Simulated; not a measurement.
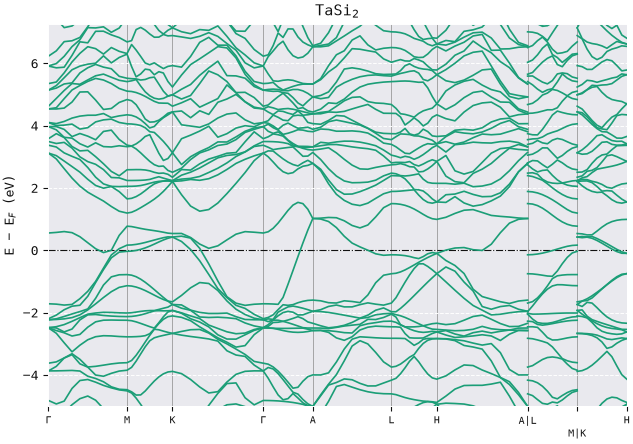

Band structure. Energies are counted from the Fermi level.

Question: What lattice type does the k path imply?

Answer: A hexagonal (primitive) lattice: the path Γ–M–K–Γ–A–L–H–A|L–M|K–H runs through the special points of its Brillouin zone.

System: TaSi$_{2}$, space group P6_222, 9 atoms in the cell; a = 4.780 Å, c = 6.564 Å (hexagonal axes).

Level of theory: LDA, built-in PAW, no spin polarisation, no spin-orbit coupling, 7×7×4 k mesh, 420 eV cutoff, Fermi-Dirac smearing of 0.05 eV.

Question: Metal, semiconductor or insulator?

Answer: A metal: bands cross the Fermi level along this path.

Question: Which levels at A lie nearest to the Fermi level?

Answer: At A the nearest levels lie 1.60 eV below and 1.02 eV above the Fermi level.

The cell's inner coordinates are idealised or old. Spin-orbit coupling is left out, which matters for Ta. The PAW data sets were made with another functional. The cell is at −5 GPa in this functional. Bands are joined in order of energy, so crossings between the computed points show as kinks or gaps.

Run time: the LDA band structure behind this (9 atoms in its input) took 38 s of wall time on 4 threads of AMD EPYC (Zen 3), with a peak memory of 0.72 GiB. Command: `dft run input.yaml --threads 4 --pin off --max-ram 11264MiB --backend cpu --events-out ev --progress --plain --runs-dir out`. The host was shared with other jobs. The program was a development build.
